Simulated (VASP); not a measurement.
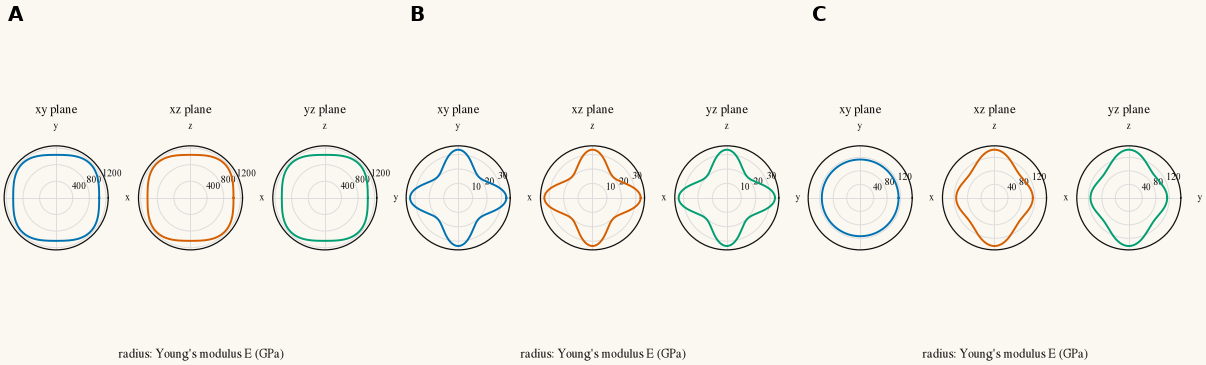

Each panel shows the Young's modulus as a function of direction in the xy, xz and yz planes for one of these solids: C, Fd-3m (No. 227), 5.6 Å³/atom; NaI, Fm-3m (No. 225), 32.9 Å³/atom; ZnO, P6_3mc (No. 186), 11.8 Å³/atom.

Calculation (VASP 6.6.1): plane-wave DFT, no spin polarisation; elastic constants in Voigt order on the axes of the given cell. Level: PBEsol.

Q: Match the panels to the solids.

A: A is C (E along x, y, z: 1040, 1040, 1040 GPa); B is NaI (E along x, y, z: 33.4, 33.4, 33.4 GPa); C is ZnO (E along x, y, z: 114, 114, 143 GPa).

Run times: 3 timed runs behind this (PBEsol elastic-constant) needed 75 s to 9.7 min of wall time each, on one MPI rank of AMD EPYC 9R45 (Zen 5) or Intel Xeon 6975P-C (Granite Rapids). Shared hosts.
